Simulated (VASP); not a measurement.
## TiMo: 7 runs along one coordinate

System: TiMo (Cmmm, 2 atoms in the cell).
Method: Kohn-Sham DFT of a periodic cell, PBEsol, VASP PAW PBE potentials, recommended, no spin polarisation (VASP 6.6.1).

The 7 runs differ only in the geometry, by an even scaling of the cell at fixed fractional positions. The structure derives from a Materials Project entry.

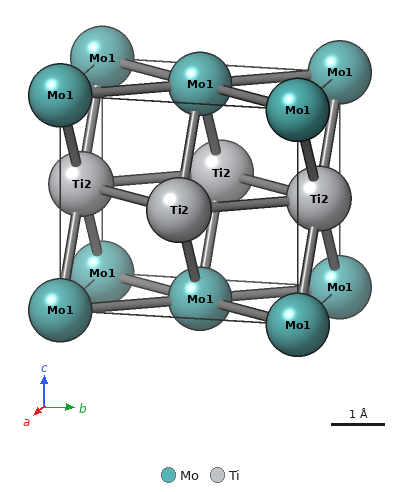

Figure 1. The structure of run 4 (ball-and-stick view of the cell 2 times as large as that of the calculation, set on its symmetry axes, seen slightly off an axis; atoms are numbered from 1 in the order of the input). An atom can appear more than once, as a periodic image.

## INCAR of run 4
```
SYSTEM = TiMo
ALGO = Normal
EDIFF = 1E-7
ENCUT = 520
GGA = PS
ISIF = 2
ISMEAR = -1
LASPH = .TRUE.
LCHARG = .FALSE.
LREAL = .FALSE.
LWAVE = .FALSE.
NBANDS = 20
NELM = 60
PREC = Accurate
SIGMA = 0.05
```

## KPOINTS of run 4
```
k-points
0
G
  10 10 6
  0 0 0
```

## POSCAR of run 4
```
TiMo
1.0
    1.5935720000     -2.3604228448      0.0000000000
    1.5935720000      2.3604228448      0.0000000000
    0.0000000000      0.0000000000      4.2507215034
Mo Ti
1 1
Direct
    0.0000000000      0.0000000000      0.0000000000
    0.5000000000      0.5000000000      0.5000000000
```

Command:
```bash
cat potpaw_PBE.64/Mo_sv/POTCAR potpaw_PBE.64/Ti_sv/POTCAR > POTCAR
mpirun -np 1 vasp_std > vasp.out
```

Lattice vectors (Å) and fractional positions of run 4:
```
   1.593572   -2.360423    0.000000
   1.593572    2.360423    0.000000
   0.000000    0.000000    4.250722
Mo  0.000000  0.000000  0.000000
Ti  0.500000  0.500000  0.500000
```

Run 6 differs from it as follows:
```diff
-    1.5935720000     -2.3604228448      0.0000000000
-    1.5935720000      2.3604228448      0.0000000000
-    0.0000000000      0.0000000000      4.2507215034
+    1.6145424575     -2.3914846022      0.0000000000
+    1.6145424575      2.3914846022      0.0000000000
+    0.0000000000      0.0000000000      4.3066584642
```

## Results, with one run withheld

| run | volume per atom (Å³) | free energy per atom, from the lowest run given (meV) | pressure (GPa) |
| --- | --- | --- | --- |
| 1 | 15.030 | 5.56 | 4.84 |
| 2 | 15.350 | 0.00 | 0.66 |
| 3 | 15.669 | 2.38 | −3.12 |
| 4 | 15.989 | 11.93 | −6.53 |
| 5 | 16.309 | 27.97 | −9.63 |
| 6 | 16.629 | ? | ? |
| 7 | 16.948 | 77.15 | −14.97 |

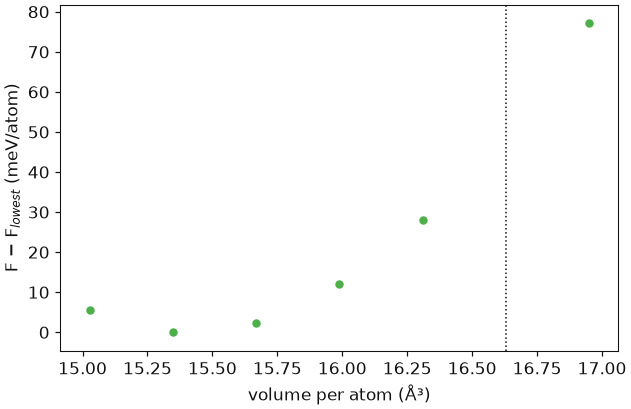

Figure 2. Free energy per atom of the runs given; the dotted line marks run 6.

Fit the runs given and predict run 6.

A cubic polynomial in V^(−2/3) (the Birch–Murnaghan form), fitted to the 6 runs given, misses them by at most 0.01 meV per atom. With x = V^(−2/3) − 0.15840 Å⁻², it reads F = 7.3283 − 4826.9 x + 7.833e+05 x² − 5.4335e+05 x³ (meV per atom). At run 6 it gives 49.94 meV per atom, and the run itself gives 49.90. The slope of the fit gives a pressure −dF/dV of −12.38 GPa there, and the run prints −12.44 GPa. The two needn't agree exactly: the fit is approximate, and the printed stress carries an error of its own. The fit has its minimum at 15.409 Å³ per atom, where V d²F/dV² gives 188 GPa. Cell shape and fractional positions are held, so this is the stiffness under even scaling; the relaxed bulk modulus wasn't computed.

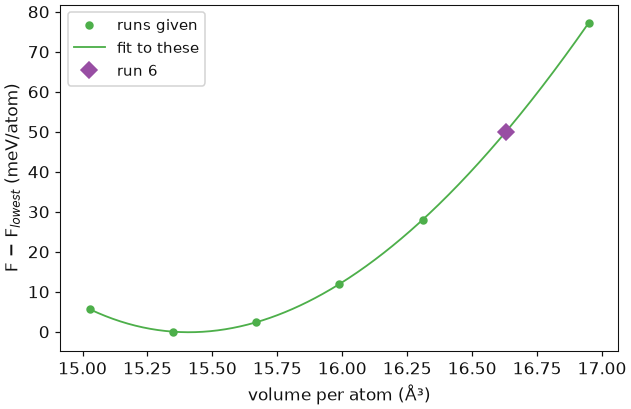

Figure 3. The fit and the withheld run.

## OSZICAR and lines of OUTCAR (run 6)
```
N       E                     dE             d eps       ncg     rms          rms(c)
DAV:   1     0.277974527638E+03    0.27797E+03   -0.13801E+04  4968   0.150E+03
DAV:   2    -0.274969174466E+01   -0.28072E+03   -0.27313E+03  5232   0.443E+02
DAV:   3    -0.215241985254E+02   -0.18775E+02   -0.18296E+02  8748   0.993E+01
DAV:   4    -0.222371102259E+02   -0.71291E+00   -0.70978E+00  5592   0.154E+01
DAV:   5    -0.222565313027E+02   -0.19421E-01   -0.19420E-01  6696   0.210E+00    0.152E+01
DAV:   6    -0.212301565058E+02    0.10264E+01   -0.13476E+01  5484   0.289E+01    0.952E+00
DAV:   7    -0.205693605217E+02    0.66080E+00   -0.12847E+01  5784   0.347E+01    0.444E+00
DAV:   8    -0.202085777886E+02    0.36078E+00   -0.14194E+00  5476   0.821E+00    0.146E+00
DAV:   9    -0.202151928667E+02   -0.66151E-02   -0.13572E-01  6632   0.224E+00    0.891E-01
DAV:  10    -0.202113417273E+02    0.38511E-02   -0.24125E-02  5580   0.147E+00    0.158E-01
DAV:  11    -0.202112458291E+02    0.95898E-04   -0.42627E-04  5632   0.212E-01    0.114E-01
DAV:  12    -0.202111378790E+02    0.10795E-03   -0.31495E-04  5656   0.115E-01    0.401E-02
DAV:  13    -0.202111239817E+02    0.13897E-04   -0.56198E-05  5696   0.564E-02    0.705E-03
DAV:  14    -0.202111241683E+02   -0.18659E-06   -0.27320E-06  6824   0.120E-02    0.156E-03
DAV:  15    -0.202111242679E+02   -0.99621E-07   -0.66306E-08  2788   0.188E-03
   1 F= -.20211124E+02 E0= -.20201526E+02  d E =-.191959E-01
[... from OUTCAR:]
  free energy    TOTEN  =       -20.21112427 eV
  energy without entropy =      -20.19192833  energy(sigma->0) =      -20.20152630
 E-fermi :   9.6367     XC(G=0): -12.5071     alpha+bet :-17.8414
  free  energy   TOTEN  =       -20.2111242679 eV
  energy  without entropy=      -20.1919283326  energy(sigma->0) =      -20.20152630
```

Wall-clock times with 2 atoms in the input: PBEsol equation of state (6 runs), 45 to 52 s each; PBEsol single point, 50 s. They ran on one MPI rank of Intel Xeon Platinum 8488C (Sapphire Rapids). This isn't a like-for-like benchmark. The hosts were shared, so the times are rough.
